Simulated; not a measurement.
System: Pb.

The calculation's input:

```
crystal:
  lattice:
    - [0.0, 3.4390000555, 3.4390000555]
    - [3.4390000555, 0.0, 3.4390000555]
    - [3.4390000555, 3.4390000555, 0.0]
  atoms:
    - { symbol: Pb, position: [0.25, 0.25, 0.25] }
    - { symbol: Pb, position: [0.0, 0.0, 0.0] }
hamiltonian:
  xc: pbe
  pseudopotentials: { kind: paw }
kpoints:
  mp_grid: { grid: [7, 7, 7] }
scf:
  occupations: { method: fermi_dirac, width: 0.05 }
output:
  forces: true
  stress: true
  eigenvalues: true
  write_density: true
  write_potential: true
  elf: true
  volumetric_format: npy
relax:
  f_tol: 0.01
  max_steps: 40
  cell: { stress_tol: 0.05 }
```

Command:

```sh
dft run input.yaml --threads 2 --pin off --max-ram 5632MiB --backend cpu --events-out ev --progress --plain --runs-dir out
```

Below, planes, directions and counts refer to the conventional cell (a = 7.06 Å, b = 7.06 Å, c = 7.06 Å, α = 90.00°, β = 90.00°, γ = 90.00°).

The fields are those of the run's last geometry, not of the input's.

Space group Fd-3m; a cell that goes back to a database of computed crystals (as listed there, or changed since), not necessarily the ambient phase.

Computed with an electronic-structure code, Kohn-Sham DFT of a periodic cell, PBE, built-in PAW.

**What can the converged valence pseudo-density and electron localisation function tell about the bonding?**

Pb–Pb (3.06 Å): ρ at the midpoint is about 0.26 e/Å³; the ELF is about 0.45 at the midpoint.

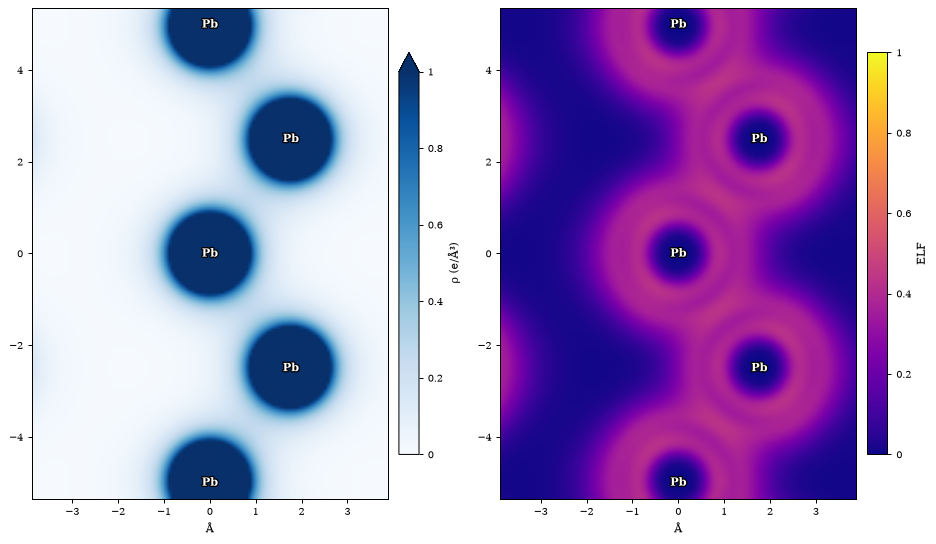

Computed valence pseudo-density and electron localisation function on the (011) plane of the conventional cell, in this order. 

The density is the valence pseudo-density of a PAW calculation; it isn't the true density close to the nuclei.

Time and hardware: the PBE cell relaxation behind this (2 atoms in its input) took 4.2 s of wall time on 2 threads of AMD EPYC 7R43 (Zen 3), with a peak memory of 0.42 GiB. The host was shared, and the program was a development build.
